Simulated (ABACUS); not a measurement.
**Run report: HgS, band-structure run**

HgS (F-43m, 2 atoms in the cell), computed with Kohn-Sham DFT of a periodic cell, PBE, SPMS ONCV 1.0 PBE, no spin polarisation (ABACUS 3.10.1).

The structure derives from an entry of the Crystallography Open Database. It belongs to a series of runs on one base structure; here: bands on the converged density.

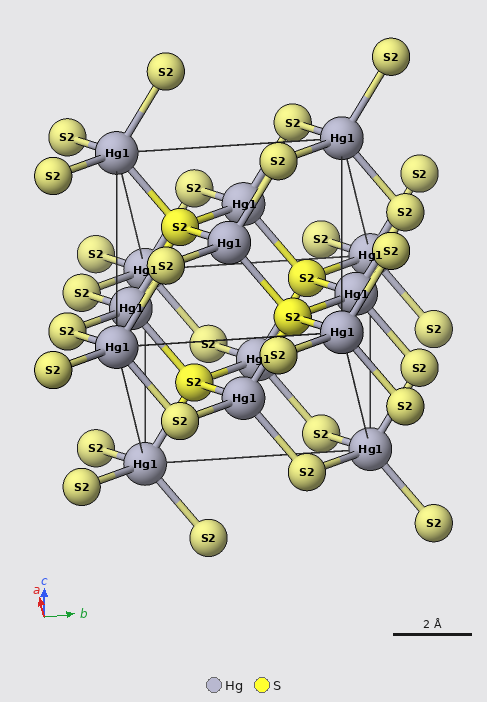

The structure (ball-and-stick view of the cell 4 times as large as that of the calculation, set on its symmetry axes, seen at an oblique angle; neighbours outside the cell are drawn fainter; atoms are numbered from 1 in the order of the input). Near neighbours in the crystal (not all of them lie inside the picture): Hg has 4 S at 2.53 Å; S has 4 Hg at 2.53 Å.

**Input file**
```
INPUT_PARAMETERS
suffix              HgS
calculation         nscf
basis_type          lcao
pseudo_dir          ./
orbital_dir         ./
symmetry            -1
dft_functional      pbe
ecutwfc             100.0
pseudo_rcut         10
nspin               1
nbands              14
ks_solver           genelpa
smearing_method     fd
smearing_sigma      0.00367493
scf_thr             1e-07
scf_nmax            100
mixing_type         broyden
mixing_beta         0.7
init_chg            file
out_band            1
```

**File STRU**
```
ATOMIC_SPECIES
Hg 200.5920 80_Hg_20_1.9_2.5_pbe_n_v1.0.upf
S 32.0600 16_S_6_1.8_1.9_pbe_n_v1.0.upf

NUMERICAL_ORBITAL
Hg_confined-atom_7au_2s1p1d.orb
S_confined-atom_7au_1s1p.orb

LATTICE_CONSTANT
1.8897261246

LATTICE_VECTORS
0.0000000000 2.9258500000 2.9258500000
2.9258500000 0.0000000000 2.9258500000
2.9258500000 2.9258500000 0.0000000000

ATOMIC_POSITIONS
Direct

Hg
0.0
1
0.0000000000 0.0000000000 0.0000000000 1 1 1

S
0.0
1
0.7500000000 0.7500000000 0.7500000000 1 1 1
```

**File KPT**
```
K_POINTS
12
Line
0.00000000 0.00000000 0.00000000 10 // G
0.50000000 0.00000000 0.50000000 10 // X
0.50000000 0.25000000 0.75000000 10 // W
0.37500000 0.37500000 0.75000000 10 // K
0.00000000 0.00000000 0.00000000 10 // G
0.50000000 0.50000000 0.50000000 10 // L
0.62500000 0.25000000 0.62500000 10 // U
0.50000000 0.25000000 0.75000000 10 // W
0.50000000 0.50000000 0.50000000 10 // L
0.37500000 0.37500000 0.75000000 1 // K
0.62500000 0.25000000 0.62500000 10 // U
0.50000000 0.00000000 0.50000000 1 // X
```

Run on 4 threads of Intel Xeon (Sapphire Rapids), 16 GiB of memory available, shared host.

Launch command:
```bash
OMP_NUM_THREADS=1 mpirun -np 4 abacus > log
```

**Log**
```
ABACUS v3.10.1

               Atomic-orbital Based Ab-initio Computation at UStc

 ------------------------------------------------------------------------------------

 READING GENERAL INFORMATION
                           global_out_dir = OUT.HgS/
                           global_in_card = INPUT
                               pseudo_dir = ./
                              orbital_dir = ./
                                    DSIZE = 4
                                    GSIZE = 1

 READING UNITCELL INFORMATION
                                    ntype = 2
                  lattice constant (Bohr) = 1.88973
              lattice constant (Angstrom) = 1

 READING ATOM TYPE 1
                               atom label = Hg
                      L=0, number of zeta = 2
                      L=1, number of zeta = 1
                      L=2, number of zeta = 1
             number of atom for this type = 1

 READING ATOM TYPE 2
                               atom label = S
                      L=0, number of zeta = 1
                      L=1, number of zeta = 1
             number of atom for this type = 1

                        TOTAL ATOM NUMBER = 2
DIRECT COORDINATES
    atom                   x                   y                   z     mag                  vx                  vy                  vz
taud_Hg1            0.0000000000        0.0000000000        0.0000000000  0.0000        0.0000000000        0.0000000000        0.0000000000
taud_S1            0.7500000000        0.7500000000        0.7500000000  0.0000        0.0000000000        0.0000000000        0.0000000000

                          Volume (Bohr^3) = 338.051
                             Volume (A^3) = 50.094

 Lattice vectors: (Cartesian coordinate: in unit of a_0)
                   +0            +2.92585            +2.92585
             +2.92585                  +0            +2.92585
             +2.92585            +2.92585                  +0
 Reciprocal vectors: (Cartesian coordinate: in unit of 2 pi/a_0)
            -0.170891           +0.170891           +0.170891
            +0.170891           -0.170891           +0.170891
            +0.170891           +0.170891           -0.170891
 The esolver type has been set to : ksdft_lcao

                PAO radial cut off (Bohr) = 10

 Read in pseudopotential file is 80_Hg_20_1.9_2.5_pbe_n_v1.0.upf
                     pseudopotential type = NC
          exchange-correlation functional = PBE
                 nonlocal core correction = 1
                        valence electrons = 20
                                     lmax = 3
                           number of zeta = 4
                     number of projectors = 7
                           L of projector = 0
                           L of projector = 0
                           L of projector = 1
                           L of projector = 1
                           L of projector = 2
                           L of projector = 2
                           L of projector = 3
                PAO radial cut off (Bohr) = 10

 Read in pseudopotential file is 16_S_6_1.8_1.9_pbe_n_v1.0.upf
                     pseudopotential type = NC
          exchange-correlation functional = PBE
                 nonlocal core correction = 1
                        valence electrons = 6
                                     lmax = 2
                           number of zeta = 2
                     number of projectors = 6
                           L of projector = 0
                           L of projector = 0
                           L of projector = 1
                           L of projector = 1
                           L of projector = 2
                           L of projector = 2
     initial pseudo atomic orbital number = 14

 SETUP THE ELECTRONS NUMBER
            electron number of element Hg = 20
      total electron number of element Hg = 20
             electron number of element S = 6
       total electron number of element S = 6
            AUTOSET number of electrons:  = 26
                           occupied bands = 13
                                   NLOCAL = 14
                                   NBANDS = 14
                                   NBANDS = 14
                                   NLOCAL = 14

%%%%%%%%%%%%%%%%%%%%%%%%%%%%%%%%%%%%%%%%%%%%%%%%%%%%%%%%%%%%%%%%%%%%%%%%%%%%%%%%%%%%%%%%%%%%%%%%%%%%%%%%%%
 Warning: the number of valence electrons in pseudopotential > 12 for Hg: [Xe] 4f14 5d10 6s2
 Pseudopotentials with additional electrons can yield (more) accurate outcomes, but may be less efficient.
 If you're confident that your chosen pseudopotential is appropriate, you can safely ignore this warning.
%%%%%%%%%%%%%%%%%%%%%%%%%%%%%%%%%%%%%%%%%%%%%%%%%%%%%%%%%%%%%%%%%%%%%%%%%%%%%%%%%%%%%%%%%%%%%%%%%%%%%%%%%%

 SETUP THE PLANE WAVE BASIS
 energy cutoff for charge/potential (unit:Ry) = 400
            fft grid for charge/potential = [ 50, 50, 50 ]
                        fft grid division = [ 5, 5, 5 ]
        big fft grid for charge/potential = [ 10, 10, 10 ]
                                     nbxx = 300
                                     nrxx = 37500

 SETUP PLANE WAVES FOR CHARGE/POTENTIAL
                    number of plane waves = 45671
                         number of sticks = 1675

 PARALLEL PW FOR CHARGE/POTENTIAL
     PROC   COLUMNS(POT)             PW
        1            419          11417
        2            419          11418
        3            419          11419
        4            418          11417
 --------------- sum -------------------
        4           1675          45671
                            number of |g| = 415
                                  max |g| = 36.0956
                                  min |g| = 0

----------- Double Check Mixing Parameters Begin ------------
mixing_type: broyden
mixing_beta: 0.7
mixing_gg0: 1
mixing_gg0_min: 0.1
mixing_ndim: 8
----------- Double Check Mixing Parameters End ------------

 SETUP K-POINTS
                                    nspin = 1
                                   nkstot = 102
K-POINTS DIRECT COORDINATES
 KPOINTS    DIRECT_X    DIRECT_Y    DIRECT_Z  WEIGHT
       1  0.00000000  0.00000000  0.00000000  1.0000
       2  0.05000000  0.00000000  0.05000000  1.0000
       3  0.10000000  0.00000000  0.10000000  1.0000
       4  0.15000000  0.00000000  0.15000000  1.0000
       5  0.20000000  0.00000000  0.20000000  1.0000
       6  0.25000000  0.00000000  0.25000000  1.0000
       7  0.30000000  0.00000000  0.30000000  1.0000
       8  0.35000000  0.00000000  0.35000000  1.0000
       9  0.40000000  0.00000000  0.40000000  1.0000
      10  0.45000000  0.00000000  0.45000000  1.0000
      11  0.50000000  0.00000000  0.50000000  1.0000
      12  0.50000000  0.02500000  0.52500000  1.0000
      13  0.50000000  0.05000000  0.55000000  1.0000
      14  0.50000000  0.07500000  0.57500000  1.0000
      15  0.50000000  0.10000000  0.60000000  1.0000
      16  0.50000000  0.12500000  0.62500000  1.0000
      17  0.50000000  0.15000000  0.65000000  1.0000
      18  0.50000000  0.17500000  0.67500000  1.0000
      19  0.50000000  0.20000000  0.70000000  1.0000
      20  0.50000000  0.22500000  0.72500000  1.0000
      21  0.50000000  0.25000000  0.75000000  1.0000
      22  0.48750000  0.26250000  0.75000000  1.0000
      23  0.47500000  0.27500000  0.75000000  1.0000
      24  0.46250000  0.28750000  0.75000000  1.0000
      25  0.45000000  0.30000000  0.75000000  1.0000
      26  0.43750000  0.31250000  0.75000000  1.0000
      27  0.42500000  0.32500000  0.75000000  1.0000
      28  0.41250000  0.33750000  0.75000000  1.0000
      29  0.40000000  0.35000000  0.75000000  1.0000
      30  0.38750000  0.36250000  0.75000000  1.0000
[... 72 further k points ...]

           k-point number in this process = 102
       minimum distributed K point number = 102

[... K-POINTS CARTESIAN COORDINATES: 102 rows ...]

[... K-POINTS DIRECT COORDINATES: 102 rows ...]

 SETUP PLANE WAVES FOR WAVE FUNCTIONS
     energy cutoff for wavefunc (unit:Ry) = 100
              fft grid for wave functions = [ 50, 50, 50 ]
                    number of plane waves = 6855
                         number of sticks = 475

 PARALLEL PW FOR WAVE FUNCTIONS
     PROC   COLUMNS(POT)             PW
        1            119           1715
        2            118           1712
        3            119           1714
        4            119           1714
 --------------- sum -------------------
        4            475           6855

 SET NONLOCAL PSEUDOPOTENTIAL PROJECTORS
 SET NONLOCAL PSEUDOPOTENTIAL PROJECTORS
 max number of nonlocal projetors among all species is 7

 -------------------------------------------
 NONSELF-CONSISTENT
 -------------------------------------------

 SETUP SEARCHING RADIUS FOR PROGRAM TO SEARCH ADJACENT ATOMS
                  longest orb rcut (Bohr) = 7
   longest nonlocal projector rcut (Bohr) = 2.54
                     search radius (Bohr) = 19.1
              searching radius is (Bohr)) = 19.1
         searching radius unit is (Bohr)) = 1.89
                         PeriodicBoundary = 1
                        Radius(unit:lat0) = 10.1
                                   glayer = [ 4, 4, 4 ]
                             glayer_minus = [ 3, 3, 3 ]

Find the coordinate range of the input atom(unit:lat0).
                                  min_tau = [ -17.6, -17.6, -17.6 ]
                                  max_tau = [ 21.9, 21.9, 21.9 ]
                                BoxNumber = [ 7, 7, 7 ]

 SETUP EXTENDED REAL SPACE GRID FOR GRID INTEGRATION
                          real space grid = [ 50, 50, 50 ]
                 big cell numbers in grid = [ 10, 10, 10 ]
             meshcell numbers in big cell = [ 5, 5, 5 ]
                        extended fft grid = [ 11, 11, 11 ]
                dimension of extened grid = [ 33, 33, 33 ]
                            UnitCellTotal = 125
              Atom number in sub-FFT-grid = 2
    Local orbitals number in sub-FFT-grid = 14
                                ParaV.nnr = 3051
                                 init_chg = file
 try to read charge from file
 Read in the charge density: OUT.HgS//HgS-CHARGE-DENSITY.restart

 LCAO ALGORITHM --------------- ION=   1  ELEC=   1--------------------------------
[... levels at 102 k points of this process ...]

 Density error is 0.00000000000
----------------------------------------------------------
     Energy           Rydberg                 eV
----------------------------------------------------------
 E_KohnSham     -348.6405451279      -4743.4979675661
 E_KS(sigma->0) -348.6403103419      -4743.4947731382
 E_Harris       -348.6405451279      -4743.4979675661
 E_band         -35.3151148223       -480.4867871081
 E_one_elec     -195.4163751423      -2658.7761844406
 E_Hartree      103.1060359659       1402.8295873289
 E_xc           -58.1526134246       -791.2068961659
 E_Ewald        -198.1771229549      -2696.3380854327
 E_entropy(-TS) -0.0004695721        -0.0063888558
 E_descf        0.0000000000         0.0000000000
 E_exx          0.0000000000         0.0000000000
 E_Fermi        0.7313363065         9.9503409222
----------------------------------------------------------

 charge density convergence is achieved
 final etot is -4743.4979676 eV
 EFERMI = 9.9503409222 eV

 STATE ENERGY(eV) AND OCCUPATIONS    NSPIN == 1
 1/102 kpoint (Cartesian) = 0.0000 0.0000 0.0000 (1438 pws)
       1       -106.032      0.0196078
       2       -54.3880      0.0196078
       3       -54.3880      0.0196078
       4       -54.3880      0.0196078
       5       -3.46385      0.0196078
       6        1.43413      0.0196078
       7        1.43413      0.0196078
       8        1.43413      0.0196078
       9        2.14671      0.0196078
      10        2.14671      0.0196078
      11        8.76149      0.0196078
      12        9.88219      0.0156130
      13        9.88219      0.0156130
      14        9.88219      0.0156130

 2/102 kpoint (Cartesian) = 0.0000 0.017089 0.0000 (1422 pws)
       1       -106.032      0.0196078
       2       -54.3880      0.0196078
       3       -54.3880      0.0196078
       4       -54.3880      0.0196078
       5       -3.44081      0.0196078
       6        1.43205      0.0196078
       7        1.44507      0.0196078
       8        1.44507      0.0196078
       9        2.14197      0.0196078
      10        2.14976      0.0196078
      11        8.50016      0.0196078
      12        9.83112      0.0179536
      13        9.83112      0.0179536
      14        10.1578    0.000304508

 3/102 kpoint (Cartesian) = 0.0000 0.034178 0.0000 (1424 pws)
       1       -106.032      0.0196078
       2       -54.3880      0.0196078
       3       -54.3880      0.0196078
       4       -54.3880      0.0196078
       5       -3.37330      0.0196078
       6        1.42815      0.0196078
       7        1.47743      0.0196078
       8        1.47743      0.0196078
       9        2.12890      0.0196078
      10        2.15863      0.0196078
      11        8.00731      0.0196078
      12        9.68309      0.0195147
      13        9.68309      0.0195147
      14        10.6865    7.90524e-09

 4/102 kpoint (Cartesian) = 0.0000 0.051267 0.0000 (1431 pws)
       1       -106.032      0.0196078
       2       -54.3881      0.0196078
       3       -54.3880      0.0196078
       4       -54.3880      0.0196078
       5       -3.26628      0.0196078
       6        1.42875      0.0196078
       7        1.52980      0.0196078
       8        1.52980      0.0196078
       9        2.11139      0.0196078
      10        2.17247      0.0196078
      11        7.46884      0.0196078
      12        9.45289      0.0196069
      13        9.45289      0.0196069
      14        11.2629    7.79864e-14

 5/102 kpoint (Cartesian) = 0.0000 0.068356 0.0000 (1422 pws)
       1       -106.032      0.0196078
       2       -54.3883      0.0196078
       3       -54.3881      0.0196078
       4       -54.3881      0.0196078
       5       -3.12826      0.0196078
       6        1.44171      0.0196078
       7        1.59948      0.0196078
       8        1.59948      0.0196078
       9        2.09743      0.0196078
      10        2.18995      0.0196078
      11        6.91730      0.0196078
      12        9.16303      0.0196078
      13        9.16303      0.0196078
      14        11.8261    1.00030e-18

 6/102 kpoint (Cartesian) = 0.0000 0.085445 0.0000 (1410 pws)
       1       -106.032      0.0196078
       2       -54.3884      0.0196078
       3       -54.3882      0.0196078
       4       -54.3882      0.0196078
       5       -2.97151      0.0196078
       6        1.47150      0.0196078
       7        1.68215      0.0196078
       8        1.68215      0.0196078
       9        2.10221      0.0196078
      10        2.20940      0.0196078
      11        6.35764      0.0196078
      12        8.84123      0.0196078
      13        8.84123      0.0196078
      14        12.3409    3.37572e-23

[... levels at 96 further k points ...]

 --------------------------------------------
 !FINAL_ETOT_IS -4743.497967566144 eV
 --------------------------------------------

 Output bands in file: OUT.HgS/BANDS_1.dat
```

**Standard output**
```
ABACUS v3.10.1

               Atomic-orbital Based Ab-initio Computation at UStc

%%%%%%%%%%%%%%%%%%%%%%%%%%%%%%%%%%%%%%%%%%%%%%%%%%%%%%%%%%%%%%%%%%%%%%%%%%%%%%%%%%%%%%%%%%%%%%%%%%%%%%%%%
 Warning: the number of valence electrons in pseudopotential > 12 for Hg: [Xe] 4f14 5d10 6s2
 Pseudopotentials with additional electrons can yield (more) accurate outcomes, but may be less efficient.
 If you're confident that your chosen pseudopotential is appropriate, you can safely ignore this warning.
%%%%%%%%%%%%%%%%%%%%%%%%%%%%%%%%%%%%%%%%%%%%%%%%%%%%%%%%%%%%%%%%%%%%%%%%%%%%%%%%%%%%%%%%%%%%%%%%%%%%%%%%%

 UNIFORM GRID DIM        : 50 * 50 * 50
 UNIFORM GRID DIM(BIG)   : 10 * 10 * 10
 ---------------------------------------------------------
 ---------------------------------------------------------
 SPIN    KPOINTS         PROCESSORS  THREADS     NBASE
 1       102             4           4           14
 ---------------------------------------------------------
 Use Systematically Improvable Atomic bases
 ---------------------------------------------------------
 ELEMENT ORBITALS        NBASE       NATOM       XC
 Hg      2s1p1d-7au      10          1
 S       1s1p-7au        4           1
 ---------------------------------------------------------
 Initial plane wave basis and FFT box
 ---------------------------------------------------------
 -------------------------------------------
 NONSELF-CONSISTENT :
 -------------------------------------------
 START CHARGE      : file
 ITER       ETOT/eV          EDIFF/eV         DRHO     TIME/s
 GE1     -4.74349797e+03   0.00000000e+00   0.0000e+00   0.11
```

**Key numbers**

```tsv
quantity	value
outcome	converged
space group (tolerance 0.01 Å)	F-43m (216)
electrons treated	26
Fermi energy of the self-consistent step	9.938 eV
wall time	0.67 s (CPU time 1.7 s)
peak memory	0.36 GiB
```

Settings noted for this run: bands on the converged density. The settings depart from the standard set-up of this series, which can bear on the numbers. Points of doubt noted for this run: home made orbitals. Spin–orbit coupling is left out, which matters for Hg.
